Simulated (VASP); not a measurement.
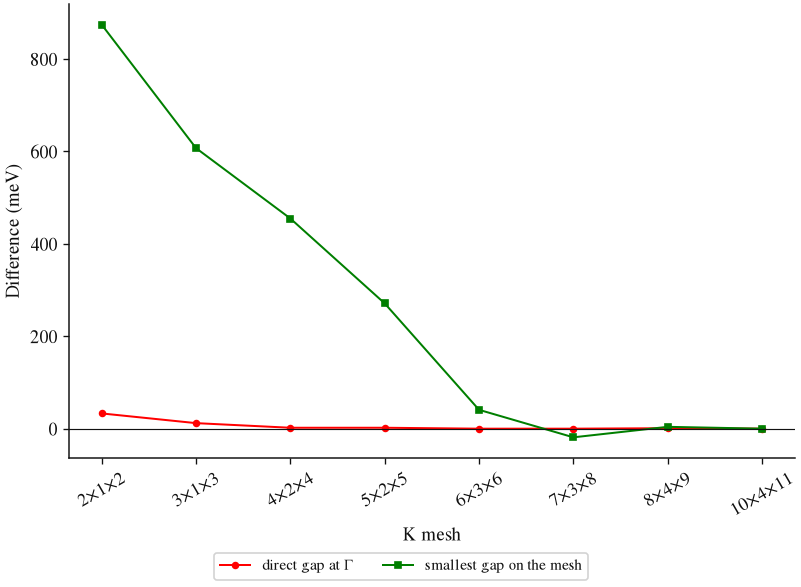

Gaps of InS, space group Pnnm, 8 atoms in the cell (a = 4.44 Å, b = 10.64 Å, c = 3.94 Å, α = 90.00°, β = 90.00°, γ = 90.00°) as the k mesh is raised, all else fixed. The plot shows differences from the last run. Method: LDA, VASP PAW LDA potentials, release 64 (In, S), no spin polarisation, no spin-orbit coupling, 500 eV cutoff, Gaussian smearing of 0.02 eV (VASP 6.6.1).

**Which k mesh is enough for 10 meV?**

The direct gap at Γ starts +33 meV from the last run and stays within 10 meV of it from 4×2×4 on. The smallest gap on the mesh also hangs on how near the points fall to the band edges: over the last three meshes it lies between 0.597 and 0.620 eV, so it isn't settled to 10 meV.

```
 k mesh  direct gap at Γ (eV)  smallest gap on the mesh (eV)
  2×1×2                 2.186                          1.490
  3×1×3                 2.165                          1.223
  4×2×4                 2.155                          1.070
  5×2×5                 2.155                          0.887
  6×3×6                 2.153                          0.656
  7×3×8                 2.153                          0.597
  8×4×9                 2.154                          0.620
10×4×11                 2.153                          0.616
```

The cell's inner coordinates are idealised or old. Spin-orbit coupling is left out, which matters for In. LDA, GGA and most meta-GGA functionals understate gaps. The potentials hold the d shell of In in the core, which widens gaps.

Time and hardware: 8 timed runs behind this (LDA single point; inputs of 8 atoms) took 17 s to 6.9 min of wall time each (median 96 s), on one MPI rank of AMD EPYC 7R13 (Zen 3). Launch command: `mpirun -np 1 vasp_std > vasp.out`. The hosts were shared with other jobs, which can slow a run.
